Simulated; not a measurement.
Consider this structure.

```
In Se
1.0
     3.91591    0.00000    0.00000
    -1.95795    3.39128    0.00000
     0.00000    0.00000    9.18497
In Se
2 3
Direct
  0.33333 0.66667 0.80152
  0.66667 0.33333 0.19848
  0.00000 0.00000 0.00000
  0.33333 0.66667 0.34379
  0.66667 0.33333 0.65621
```

### What does this file describe?

Formula: In2Se3. Its lattice is primitive hexagonal, its space group P-3m1 (No. 164). The cell comprises 1 formula unit: 2 In, 3 Se. Each In atom has six Se in a distorted octahedral arrangement at 2.63 to 2.90 Å around it. Se takes two kinds of site: 1a with six In in a distorted octahedral arrangement at 2.90 Å; 2d with three In in a trigonal pyramidal arrangement at 2.63 Å. The contacts within bonding distance build In2Se3 layers parallel to (001).

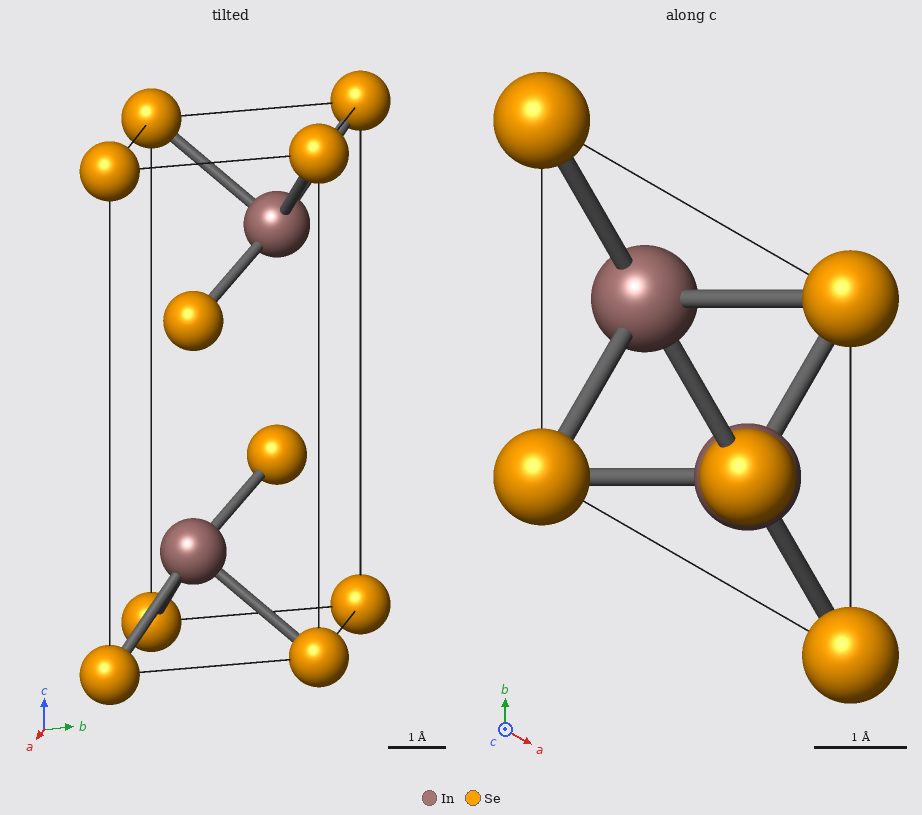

This ball-and-stick model is shown slightly off an axis and along the c axis. One conventional unit cell is framed, with atoms on its boundary repeated.

The initial geometry was a structure listed in the Materials Project. The picture shows the end point of a geometry optimisation with the program, DFT LDA, scalar-relativistic, plane waves, PAW.

The LDA cell relaxation behind this (5 atoms in its input) needed 3.4 min on 4 threads of Intel Xeon at 2.5 GHz (Skylake/Cascade Lake), with a peak memory of 1.3 GiB. The command was `dft run input.yaml --threads 4 --pin off --max-ram 12288MiB --backend cpu --events-out ev --progress --plain --runs-dir out`. The host was shared, and the program was a development build.
